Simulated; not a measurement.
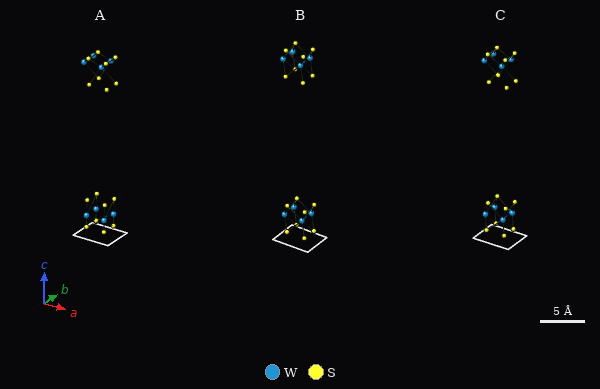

3 geometries from one relaxation of solid WS2 (set up in P1), in shuffled order. The picture is a ball-and-stick view of the 2 × 2 repeat of the cell, outlined in the plane, without the vacuum, seen slightly off an axis.

Case: a zone-boundary wave of random shape, sigma 0.15 Å; relaxed back.

Method: DFT LDA, scalar-relativistic, plane waves, PAW. Settings: plane-wave cutoff 420 eV; k-point mesh 12 × 12 × 1; occupations gaussian; smearing width 0.05 eV; no spin polarisation; cell and atoms relaxed; force threshold 0.01 eV/Å; at most 80 steps.

Order the frames from highest to lowest energy.

Answer. A, C, B. They are steps 0, 2, 8, at +4289 meV per atom, +701 meV per atom relative to the last. Over 7 accepted moves (8 points after the start) the energy falls by 4289 meV per atom. The largest force component goes from 53 to 0.0035 eV/Å. At 1 point the geometry stayed and the basis and grid were re-selected for the new cell (energy shift of 0.3 meV per atom at most each time). The atom that moves furthest relative to the structure's centre is an S atom (0.81 Å at 47° to the normal (+c side)). By element the largest moves are S 0.81 Å, W 0.42 Å. In the plane the drawn cell goes a 6.251 → 6.251 Å (0.0 %), b 6.251 → 6.251 Å (0.0 %). Near-neighbour distances that change, for instance: S–W 3.290 → 2.386 Å, S–W 1.513 → 2.386 Å, S–W 3.038 → 2.386 Å, S–W 1.790 → 2.386 Å. New near contacts form, among them: S–W (3.04 → 2.39 Å), S–W (3.29 → 2.39 Å). Bond angles that change, for instance: S–W–S 107.5° → 135.6°, W–S–W 109.5° → 81.8°, S–W–S 109.5° → 81.8°. The space group stays P1 (No. 1).

Limits of the set-up: without a dispersion correction the spacing of layers or molecules that only dispersion holds together is unreliable.

Cost: the LDA cell relaxation behind this (6 atoms in its input) needed 2.7 min (wall time) on 2 threads of Intel Xeon 6975P-C (Granite Rapids), with a peak memory of 0.9 GiB. Command: `dft run input.yaml --threads 2 --pin off --max-ram 5120MiB --backend cpu --events-out ev --progress --plain --runs-dir out`. The host was shared, so the time is rough. The program was a development build.
